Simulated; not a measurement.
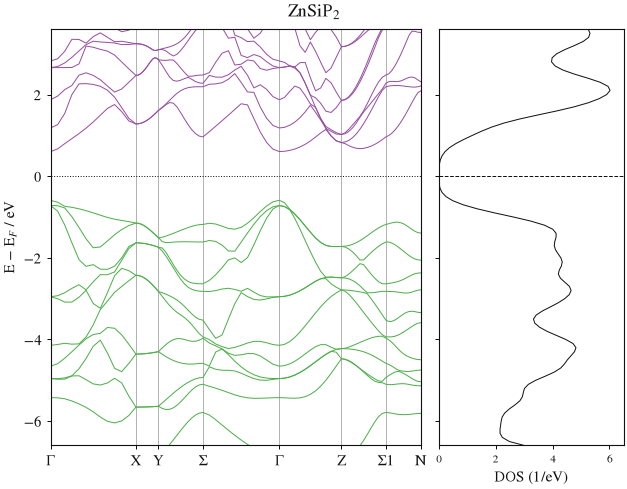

Band structure and density of states. Energies are counted from the Fermi level. The path runs straight from each named point to the next. The DOS curve is built from the levels of the k mesh with Gaussians 0.55 eV wide, which also blur the band edges; ripples of that width can come from the mesh.

Which Bravais lattice do the labels of the path belong to?

Answer. A body-centred tetragonal lattice: the path Γ–X–Y–Σ–Γ–Z–Σ1–N runs through the special points of its Brillouin zone.

System: chalcopyrite-type ZnSiP2, space group I-42d, 8 atoms in the primitive cell; a = 5.373 Å, c = 10.460 Å (tetragonal axes).

Computed with an electronic-structure code: LDA, all-electron LAPW, no spin polarisation, no spin-orbit coupling, 7×7×7 k mesh.

Is there a gap? Give its size, its kind and where the band edges lie.

Answer. The material is gapped. The gap along this path is 1.19 eV and direct: both edges lie at Γ.

How much do the top valence band and the lowest conduction band disperse along the path?

Answer. The top valence band spans 1.1 eV and the lowest conduction band 1.5 eV.

What are the direct gaps at Z, N and X?

Answer. The direct gaps are 2.54 eV at Z, 3.48 eV at N and 2.43 eV at X.

How many bands meet at the valence-band top?

Answer. The top valence level at Γ is a single band, not degenerate (spin aside). The next level lies only 0.13 eV lower.

LDA, GGA and most meta-GGA functionals understate gaps. The cell is a database's computed one. In reduced coordinates of the cell that was run, X is (0, 0, 0.5), Y is (−0.132, 0.132, 0.5), Σ is (−0.316, 0.316, 0.316), Z is (0.5, 0.5, −0.5), Σ1 is (0.316, 0.684, −0.316) and N is (0, 0.5, 0).

Run time: the LDA band structure behind this (8 atoms in its input) took 84 s of wall time on 4 threads of Arm Neoverse V1, with a peak memory of 1 GiB. Launch command: `dft run input.yaml --threads 4 --pin off --max-ram 12288MiB --backend cpu --events-out ev --progress --plain --runs-dir out`. The host was shared, so the time is rough. The program was a development build.
